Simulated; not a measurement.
Single-point calculation of WSi$_{2}$

System: WSi$_{2}$ (slab, 12 atoms in the cell).
Method: DFT r2SCAN, scalar-relativistic, plane waves, PAW, no spin polarisation.

The structure derives from an entry of the Crystallography Open Database. It belongs to a series of runs on one base structure; here: (1 0 1) slab cut from the bulk. Figures and captions count atoms from 1; the log counts them from 0 in places.

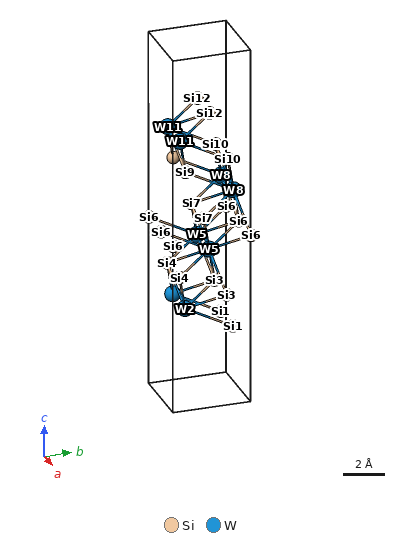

The structure (ball-and-stick view of the 2 × 1 repeat of the cell, with the vacuum cut short, seen slightly off an axis; atoms are numbered from 1 in the order of the input). An atom can appear more than once, as a periodic image.

### Summary

```tsv
quantity	value
outcome	converged
electrons treated	88
free energy	−46701.3785 eV
work function, top face	5.15 eV
work function, bottom face	5.15 eV
Fermi energy	4.729 eV
gap on the k-point mesh	none (metallic)
work function (upper face)	5.15 eV
largest force (length of the vector)	1.128 eV/Å
hardware	2 threads of Intel Xeon (Granite Rapids), 32 GiB of memory available, shared host
wall time	69 s (CPU time 2.3 min)
peak memory	1.6 GiB
```

### Notes

The program warns: the k-point mesh lowers the symmetry that the run can use; the exchange-correlation potential is rough where the density is thin. Spin–orbit coupling is left out, which matters for W.

### Input file
```yaml
crystal:
  lattice:
    - [3.2112931011, 0.0, 0.0]
    - [-1.6056465505, 4.2197285864, 0.0]
    - [0.0, 0.0, 25.8978695058]
  atoms:
    - { symbol: Si, position: [0.4311338902, 0.8622677803, 0.2895991116] }
    - { symbol: W, position: [0.144787432, 0.2895748639, 0.3279937592] }
    - { symbol: Si, position: [0.8584409738, 0.7168819476, 0.3663884069] }
    - { symbol: Si, position: [0.5759213221, 0.1518426443, 0.4042699387] }
    - { symbol: W, position: [0.2895748639, 0.5791497279, 0.4426645864] }
    - { symbol: Si, position: [0.0032284058, 0.0064568115, 0.4810592341] }
    - { symbol: Si, position: [0.7207087541, 0.4414175082, 0.5189407659] }
    - { symbol: W, position: [0.4343622959, 0.8687245918, 0.5573354136] }
    - { symbol: Si, position: [0.1480158377, 0.2960316755, 0.5957300613] }
    - { symbol: Si, position: [0.8654961861, 0.7309923722, 0.6336115931] }
    - { symbol: W, position: [0.5791497279, 0.1582994558, 0.6720062408] }
    - { symbol: Si, position: [0.2928032697, 0.5856065394, 0.7104008884] }
basis:
  ecutwfc: 500
kpoints:
  mp_grid: { grid: [12, 8, 1] }
hamiltonian:
  xc: r2scan
scf:
  occupations: { method: gaussian, width: 0.1 }
output:
  forces: true
  stress: true
  eigenvalues: true
  write_density: true
  write_potential: true
  elf: true
  volumetric_format: npy
efield:
  axis: 3
  dipole_correction: true
  ramp_width: 0.04
```

Command:
```bash
dft run input.yaml --threads 2 --pin off --max-ram 5120MiB --backend cpu --events-out ev --progress --plain --runs-dir out
```

### What the program printed
```
Warning: crystal.symmetry: narrowed to the stabiliser of the k-point mesh — unitary ops 2 → 1; excluded 1 operation that carries a point of the 12×8×1 mesh (shift [0, 0, 0]) off the mesh (the run samples exactly the mesh kpoints.mp_grid names, as under crystal.symmetry.detect: false, and its converged state has the mesh's symmetry, not the crystal's; ε∞, the Born charges and the force constants of a linear response (`dielectric:` by the response, `phonons.method: dfpt`) are averaged over those of the crystal's operations that the state keeps within a tolerance, where `mesh_tensors`, `unaveraged_element` or `gamma_mean_max_change_ev_ang2` stands beside them; a row that `dielectric.field_direction` solves alone is averaged likewise, with nothing beside; a Γ-centred mesh of equal divisions is mapped onto itself by every operation and keeps the whole group, as does a half-shifted one under kpoints.further_shifts: images)
Engine: dft, x86_64-unknown-linux-gnu
Pseudopotentials: kind: paw
Pseudopotential: Si, paw, valence charge 4, recommended cutoff 500 eV (meta_gga), Si.paw
Pseudopotential: W, paw, valence charge 14, recommended cutoff 500 eV (meta_gga), W.paw
Functional definition: r2SCAN
  parameter k0 = 0.174
  parameter k1 = 0.065
  parameter a1 = 4.9479
  exchange = r2scan_x(k0 = k0, k1 = k1, a1 = a1)
  correlation = r2scan_c
Crystal: 12 atoms, lattice volume = 350.936 Å³
Basis set: ecut = 500 eV, 8921 PW (Γ), exchange–correlation on 96×144×768 points (64 copies of the dense FFT grid, shifted against one another)
Bands: 56, of which v1, the nominal top of the filled ones, is band 44 counted from 1 (43 counted from 0)
Symmetry: 1 space group operations
k-points: 50 of 96 (time reversal used)
Non-local potential: Si, projectors of the file, l = 0: 2, l = 1: 2, l = 2: 2
Non-local potential: W, projectors of the file, l = 0: 3, l = 1: 2, l = 2: 2, l = 3: 1
PAW form: soft (Blöchl's): semilocal exchange-correlation on the pseudo side does not see the compensation charge
PAW frozen core: Si, regenerated for the run's functional (the file was generated under x = pbe(κ = 0.804, μ = 0.2195149727645171), c = pbe(β = 0.06672455060314922))
PAW frozen core: W, regenerated for the run's functional (the file was generated under x = pbe(κ = 0.804, μ = 0.2195149727645171), c = pbe(β = 0.06672455060314922))
PAW one-centre angular grid: Si, 302 points (default); XC on 160 Gauss nodes
PAW one-centre angular grid: W, 590 points (default); XC on 160 Gauss nodes
Initial density: superposition of atomic densities (neutral atoms: chi_scale 0, normalization atom), corrected by the library's trained network
Initial wavefunctions: pseudopotential atomic-orbital guess
Functional: x = r2scan, c = r2scan; τ floored in thin density (d = 2e-4 eV/Å³)
SCF iter   1: F=—  HF=-46701.184689 eV  |F-HF|=—  |Δ(HF+E_count)|=         —  Δρ=5.37e-3  dr2=4.31e-1  dr2_τ=2.64e-1  ethr=1.77e-3  p=-0.000 e·Å  D=-2.45e-12 V/Å  ΔV_dip=0.00 eV  dr2_dipole=7.74e-10  V_vac-E_F(+/−)=4.85/4.85 eV  ⟨swp⟩=10.7  Hψ=16608  notcnv=0  defer=48
efield: sawtooth ramp at fractional position 0.9800 (placed from the atoms, in the widest stretch of the axis that holds none; the zero of the levels goes with the place), width 0.0400; the density the first Hamiltonian is built on has a dipole p = -0.000 e·Å; the dipole correction subtracts the counter field D = -2.45e-12 V/Å, which shifts the + side's vacuum level by +0.00 eV against the − side's; the planar-averaged density in the ramp window peaks in size at 2.3e-5 e/Å³
preconditioner: auto → LDOS  [metal: Δε(μ)=0.028 eV  Ē_g=7.341 eV  σ=0.100 eV  W_gap=0.15  n_scr=62 (ndim 8)  ℏωp=14.8 eV  f_vac=0.451  D(μ)=5.25/eV (n_scr^D=22)  β→1.0]
SCF iter   2: F=—  HF=-46701.392471 eV  |F-HF|=—  |Δ(HF+E_count)|=   2.08e-1  Δρ=3.30e-3  dr2=8.61e-2  dr2_τ=6.87e-3  ethr=4.90e-4  p=-0.000 e·Å  D=-2.30e-5 V/Å  ΔV_dip=0.00 eV  dr2_dipole=9.95e-7  V_vac-E_F(+/−)=5.08/5.08 eV  ⟨swp⟩=2.9  Hψ=5148  notcnv=0  defer=222
SCF iter   3: F=—  HF=-46701.378699 eV  |F-HF|=—  |Δ(HF+E_count)|=   1.38e-2  Δρ=9.10e-4  dr2=1.02e-2  dr2_τ=1.27e-3  ethr=9.79e-5  p=-0.000 e·Å  D=-3.70e-6 V/Å  ΔV_dip=0.00 eV  dr2_dipole=3.19e-7  V_vac-E_F(+/−)=5.10/5.10 eV  ⟨swp⟩=3.7  Hψ=6290  notcnv=0  defer=222
SCF iter   4: F=—  HF=-46701.378264 eV  |F-HF|=—  |Δ(HF+E_count)|=   4.35e-4  Δρ=3.23e-4  dr2=1.01e-3  dr2_τ=7.59e-5  ethr=1.16e-5  p=-0.000 e·Å  D=-1.78e-6 V/Å  ΔV_dip=0.00 eV  dr2_dipole=2.54e-9  V_vac-E_F(+/−)=5.13/5.13 eV  ⟨swp⟩=2.0  Hψ=3978  notcnv=0  defer=222
SCF iter   5: F=—  HF=-46701.378176 eV  |F-HF|=—  |Δ(HF+E_count)|=   8.79e-5  Δρ=9.65e-5  dr2=4.61e-5  dr2_τ=3.95e-6  ethr=1.15e-6  p=-0.000 e·Å  D=-1.20e-6 V/Å  ΔV_dip=0.00 eV  dr2_dipole=1.13e-9  V_vac-E_F(+/−)=5.14/5.14 eV  ⟨swp⟩=3.1  Hψ=5819  notcnv=0  defer=222
SCF iter   6: F=—  HF=-46701.378462 eV  |F-HF|=—  |Δ(HF+E_count)|=   2.86e-4  Δρ=3.68e-5  dr2=9.04e-6  dr2_τ=3.17e-7  ethr=5.24e-8  p=-0.000 e·Å  D=-7.54e-7 V/Å  ΔV_dip=0.00 eV  dr2_dipole=1.06e-10  V_vac-E_F(+/−)=5.15/5.15 eV  ⟨swp⟩=2.0  Hψ=4406  notcnv=0  defer=222
SCF iter   7: F=—  HF=-46701.378466 eV  |F-HF|=—  |Δ(HF+E_count)|=   3.80e-6  Δρ=9.25e-6  dr2=6.07e-7  dr2_τ=4.34e-8  ethr=1.03e-8  p=-0.000 e·Å  D=-1.66e-7 V/Å  ΔV_dip=0.00 eV  dr2_dipole=1.19e-10  V_vac-E_F(+/−)=5.15/5.15 eV  ⟨swp⟩=3.1  Hψ=5828  notcnv=0  defer=222
SCF iter   8: F=-46701.378466 eV  HF=-46701.378466 eV  |F-HF|=1.09e-8  |Δ(HF+E_count)|=   3.45e-7  Δρ=3.26e-6  dr2=6.54e-8  dr2_τ=2.40e-9  ethr=1.14e-10  p=-0.000 e·Å  D=-1.36e-7 V/Å  ΔV_dip=0.00 eV  dr2_dipole=7.41e-12  V_vac-E_F(+/−)=5.15/5.15 eV  ⟨swp⟩=27.8  Hψ=30364  notcnv=0
SCF 1 converged in 8 iterations: F = -46701.378466 eV  dr2 = 6.54e-8
  greatest PAW one-centre occupation: 0.999 electrons in one spin orbital (limit 2), on the W atom at site 1 (counted from 0), in its partial waves of l = 0
WARN: The output density's exchange-correlation potential varies sharply where the density is thin. Do not read a vacuum level from v_tot or v_xc, or from such a field of the output density. On a cell that repeats whose density bears no net charge and no dipole along the vacuum's axis use v_es (v_loc + v_h of the components); under efield.dipole_correction with no amplitude use v_es + v_field, which holds any external_charges[].barrier, or the levels of the report's work_function block, which leave it out; under a non-zero efield.amplitude the vacuum is tilted and has no level; on a cell that repeats and bears such a dipole with no correction it is tilted too, and efield.dipole_correction with no amplitude gives each side of its ramp a level where efield: is served; in a cell that repeats whose density bears a net charge (total_charge, or a fill off its count) it is curved and has none; of a slab under crystal.periodic whose density bears no net charge use v_es, which has a level on each side, short of where the two are joined; of another it falls or rises all the way out and has none; of a slab beside external_charges read slab_vacuum_level instead, which it has where they leave it neutral. The grid or the basis barely resolves most such structure, and the values can differ between equally converged runs; as a rule a tighter scf.convergence.dr2_threshold does not remove it. Where the density itself ripples (under the LDA too) a higher basis.ecutwfc lessens it. The files hold the spikes' plane waves up to the density's cutoff. Files: v_tot_of_output_density and the like, and their columns of v_z.tsv (output.write_potential); v_xc_of_output_density and the like, and their columns of v_comp_z.tsv (output.write_potential_components). Measured: with its Gaussian average of σ = 0.25 Å subtracted twice, the exchange-correlation potential is over 0.1 eV at 891 of the grid points where the equally averaged density (valence and model cores) is under 1e-3 e/Å³, and 0.460 eV at the most among them, at an averaged density of 4.9e-9 e/Å³. The input density's (outcome.potential() and, of a run that writes arrays, v_tot and v_xc) is over 0.1 eV, so measured, at 210 points of its own thin density, 0.309 eV at the most. See output.write_potential in the manual, Limitations
SCF converged after 8 iterations
Free energy (F): -46701.378466 eV
Harris-Foulkes:  -46701.378466 eV  (|F-HF|=1.09e-8)
Internal energy: -46701.352550 eV  (E = F + TS)
E sigma→0 (E₀):  -46701.365508 eV
Entropy (-TS):   -0.025916 eV (-2.160 meV/atom)
Fermi energy:    4.728888 eV
Dipole field:    D = -0.000003 V/Å  (p = -0.000006 e·Å, saw-weighted, corrected)
Work function:   Φ+ = 5.1523 eV   Φ− = 5.1523 eV
Levels:          The Fermi level and band energies are counted from a zero that moves with the ramp; work functions are not
--- Per-component energies (eV) ---
  E_band       = -1384.574990
  E_kinetic    = 2149.200256
  E_local      = -69951.049422  (includes V_loc(G=0)·N_el)
  E_nonlocal   = 198.405018
  E_hartree    = 34077.512481
  E_xc         = -1416.891092
  E_vxc        = -1453.612950  (∫ρ·V_xc dr)
  E_paw        = -38528.703874  (= ΣΔE_a)
  E_vpaw       = -554.138534  (= ΣTr[D̂ρ^β])
  E_aug_tail   = -0.000174  (compensation charges beyond the density's cutoff)
  E_vtau       = 71.609591  (kinetic-family band-sum trace: ∫τ·v_τ [+ j·A + Jᵃ·Aᵃ] dr)
  E_efield     = 0.000000  (sawtooth field / dipole correction)
  E_vefield    = 0.000000  (∫n·V_field dr)
  E_ewald      = 26773.137515
  E_core_change = -2.963259  (= ΣΔE_core)
  E_smearing   = -0.025916  (= −TS)
  E_closure    = 0.000000  (closes the sum)
  Σ components = -46701.378466   (vs F -46701.378466, Δ=0.00e0)
--- Forces (eV/Å), atoms counted from 1 ---
  atom   1  Si     0.00546086     0.20255034     0.63594418
  atom   2  W     -0.01294565     0.05414846     0.84200910
  atom   3  Si    -0.00066923    -0.00642939    -1.12826638
  atom   4  Si     0.00161571    -0.13276662    -0.59552465
  atom   5  W      0.00155381    -0.09768404     0.35124338
  atom   6  Si     0.00017020     0.10788983    -0.06925289
  atom   7  Si    -0.00016952    -0.10786985     0.06924271
  atom   8  W     -0.00155482     0.09764610    -0.35123410
  atom   9  Si    -0.00161644     0.13279668     0.59552906
  atom  10  Si     0.00066828     0.00640713     1.12825834
  atom  11  W      0.01294446    -0.05412662    -0.84200369
  atom  12  Si    -0.00546146    -0.20256571    -0.63594301
  max |Σ_I F_I| component: 3.79e-6 eV/Å
--- Stress (GPa, compression-positive) ---
       -3.400190      -0.007383       0.021751
       -0.007383      -1.672769      -0.823064
        0.021751      -0.823064      -2.120847
  P = ⅓ Tr σ = -2.3979 GPa (-23.979 kbar)
--- Band table (eV; the first three rows and the last of 50) ---
  k-point 0: bands = ["-70.6818", "-70.6775", "-70.6080", "-70.6080", "-34.5187", "-34.4284", "-34.3462", "-34.3442", "-34.3349", "-34.3201", "-34.3186", "-34.3088", "-34.1855", "-34.1842", "-34.1177", "-34.1177", "-9.4526", "-8.4767", "-7.1779", "-5.6937", "-3.9205", "-2.5995", "-2.1517", "-0.9787", "-0.8094", "-0.4219", "-0.2190", "0.7249", "0.9481", "1.8899", "1.9529", "2.1125", "2.1672", "2.2556", "2.3228", "2.4102", "2.4232", "2.9568", "3.0823", "3.7755", "3.8213", "4.2665", "4.3149", "5.1069", "5.6672", "6.7767", "6.7985", "7.5796", "7.9482", "7.9571", "8.2782", "8.5704", "8.8007", "8.9123", "9.1475", "9.1495"]
  k-point 1: bands = ["-70.6818", "-70.6774", "-70.6080", "-70.6080", "-34.5187", "-34.4283", "-34.3482", "-34.3447", "-34.3353", "-34.3203", "-34.3190", "-34.3089", "-34.1871", "-34.1857", "-34.1178", "-34.1178", "-9.2939", "-8.3262", "-7.0431", "-5.5574", "-3.8929", "-3.1925", "-2.4789", "-1.6774", "-1.3156", "-0.2555", "0.4846", "0.8551", "1.5181", "1.7444", "1.7831", "2.3013", "2.3175", "2.3407", "2.3852", "2.4159", "2.5529", "2.9519", "3.2363", "3.6401", "3.6845", "4.1005", "4.6155", "5.0483", "5.7162", "6.5651", "6.8745", "7.3872", "7.5739", "8.0070", "8.1118", "8.3286", "8.4357", "8.8216", "8.8480", "9.0886"]
  k-point 2: bands = ["-70.6818", "-70.6774", "-70.6080", "-70.6080", "-34.5188", "-34.4283", "-34.3530", "-34.3451", "-34.3369", "-34.3207", "-34.3197", "-34.3090", "-34.1909", "-34.1894", "-34.1180", "-34.1180", "-8.8293", "-7.8891", "-6.6674", "-5.2556", "-4.4153", "-3.7377", "-3.4185", "-2.5564", "-1.6070", "0.0777", "0.1660", "1.0161", "1.4606", "1.7940", "2.3480", "2.3627", "2.5336", "2.6505", "2.6928", "2.7089", "2.8143", "2.9990", "3.3812", "3.4923", "3.6287", "4.2251", "4.8405", "5.0273", "5.7742", "6.0915", "6.5145", "7.0602", "7.1746", "7.4192", "7.5834", "7.7605", "8.2330", "8.3411", "8.4641", "9.2945"]
  k-point 49: bands = ["-70.6731", "-70.6689", "-70.5998", "-70.5998", "-34.5544", "-34.5368", "-34.4856", "-34.4001", "-34.3334", "-34.3334", "-34.3236", "-34.3232", "-34.3110", "-34.2977", "-34.1655", "-34.1642", "-5.3278", "-5.3096", "-4.9351", "-4.8615", "-4.2670", "-3.3958", "-2.7783", "-1.5246", "-1.1865", "-1.1655", "-0.6802", "-0.6012", "-0.2173", "0.2929", "0.7288", "0.9881", "1.1846", "1.5944", "2.0080", "2.2401", "2.3745", "2.3832", "2.6784", "3.0063", "3.8549", "4.0043", "4.0443", "4.4998", "4.7356", "6.4693", "6.5556", "7.0731", "7.0854", "8.0320", "8.0452", "8.2215", "8.4127", "8.5505", "8.7464", "8.7649"]
```

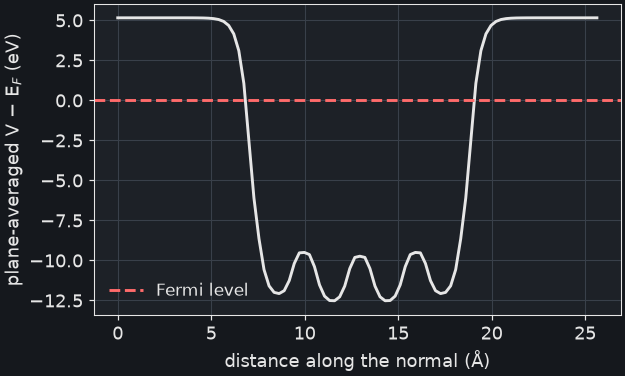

Plane average of the electrostatic potential energy of an electron across the cell, from the Fermi level. The vacuum level lies 5.15 eV above the Fermi level.

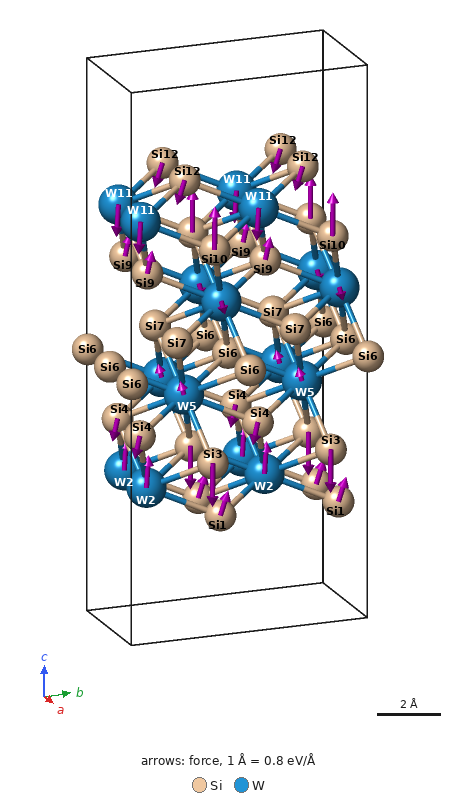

Forces on the atoms as pink arrows (ball-and-stick view of the 2 × 2 repeat of the cell, with the vacuum cut short, seen slightly off an axis; atoms are numbered from 1 in the order of the input). The largest act on Si3, Si10 (1.13 eV/Å); W2, W11 (0.84 eV/Å); Si1, Si12 (0.67 eV/Å); Si4, Si9 (0.61 eV/Å), among others. The geometry is not a stationary point of this energy.

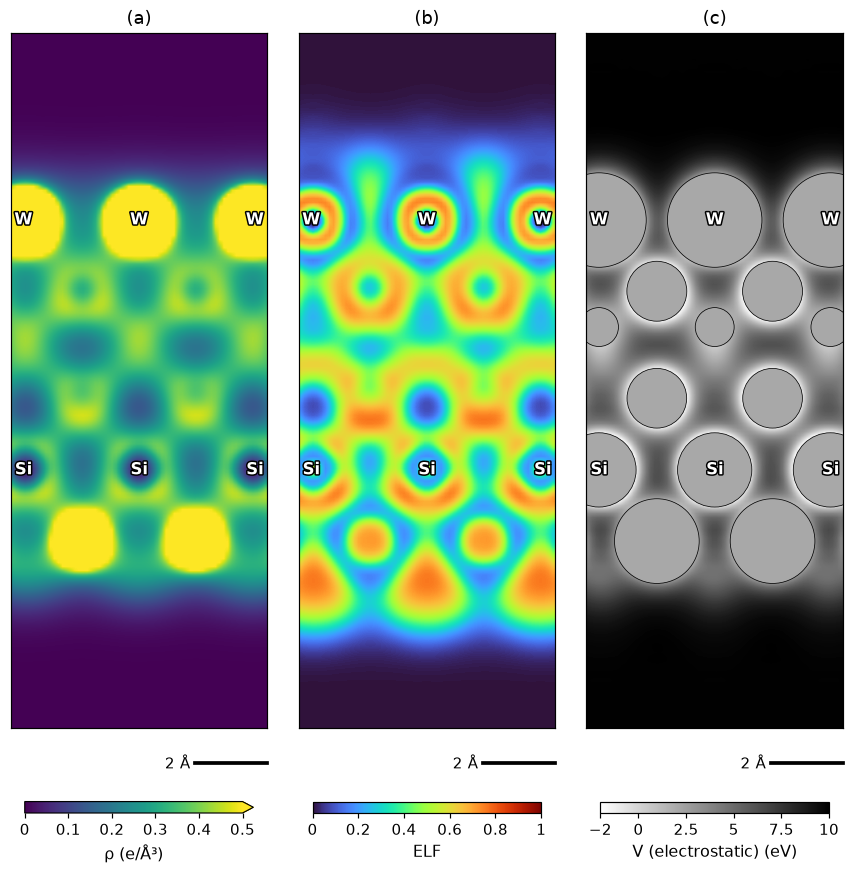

(a) valence charge density (pseudo); (b) electron localisation function; (c) electrostatic potential (local pseudopotential plus Hartree) felt by an electron on the (010) plane of the calculation cell, a cut from vacuum to vacuum. Grey discs, where drawn, cover atomic cores. Atoms in the plane: Si and W. The density dies away to nearly zero in the vacuum. The strong features right at W lie inside the PAW spheres (semicore, d or f shells) and say nothing about bonding. The plotted fields are those of the smooth pseudo-waves, so they aren't physical inside the PAW spheres.

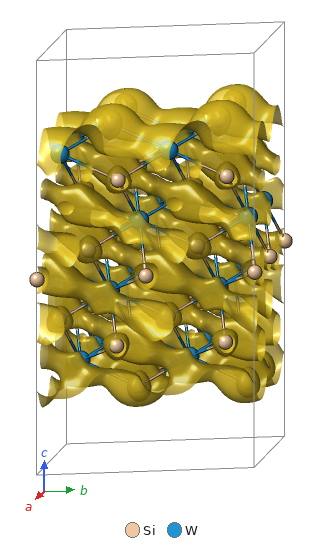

Isosurface of the valence electron density at 0.3 e/Å³ (yellow), seen slightly off an axis. Sticks mark near contacts. At this value the density is joined into sheets; it holds about 85 % of the electrons treated as valence (semicore included). On the grid the lowest density along these lines, outside the cores, is 0.42 e/Å³ (Si–W, 2.61 Å).
